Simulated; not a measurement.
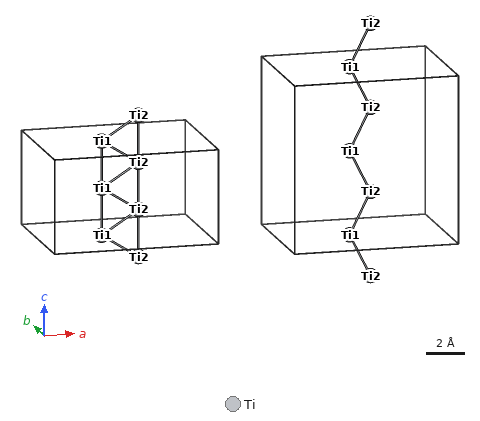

Two geometries of a wire of composition Ti, drawn at one scale. One is the start of a relaxation, the other its converged end. Style: ball-and-stick. Shown: the 2 repeat of the cell, with the vacuum cut short, slightly off an axis.

All numbers below come from DFT PBE, scalar-relativistic, plane waves, PAW. Set-up: plane-wave cutoff 420 eV; k-point mesh 1 × 1 × 14; occupations gaussian; smearing width 0.05 eV; collinear spin; cell relaxed at fixed a, b, alpha, beta, gamma; force threshold 0.01 eV/Å; at most 45 steps.

Question: Which one is relaxed?

Answer: The left one is the relaxed one. Case: zigzag chain of atoms. The energy falls by 2.283 eV per cell of the calculation in 13 accepted moves (14 points after the start). The largest force component goes from 0.94 to 0.0042 eV/Å. At 1 point the geometry stayed and the basis and grid were re-selected for the new cell (energy shift of 1.7 meV per cell of the calculation at most each time). The largest moves relative to the structure's centre, 0.45 Å, are those of Ti1 and Ti2. Along the periodic axis the drawn cell goes c 9.326 → 5.225 Å (−44.0 %). Some distances before and after: Ti1–Ti1 4.663 → 2.613 Å, Ti1–Ti2 2.607 → 2.436 Å. New near contacts form: Ti1–Ti1 (4.66 → 2.61 Å), Ti2–Ti2 (4.66 → 2.61 Å). Bond angles that change, for instance: Ti2–Ti1–Ti2 126.9° → 64.8°. The program noted that the starting moments weren't kept.

Limits of the set-up: the k-point mesh may be coarse for a cell with partly filled bands.

The PBE cell relaxation behind this (2 atoms in its input) took 94 s (wall time) on 2 threads of Arm Neoverse V2, with a peak memory of 0.65 GiB. Launch command: `dft run input.yaml --threads 2 --pin off --max-ram 5120MiB --backend cpu --events-out ev --progress --plain --runs-dir out`. The host was shared, and the program was a development build.
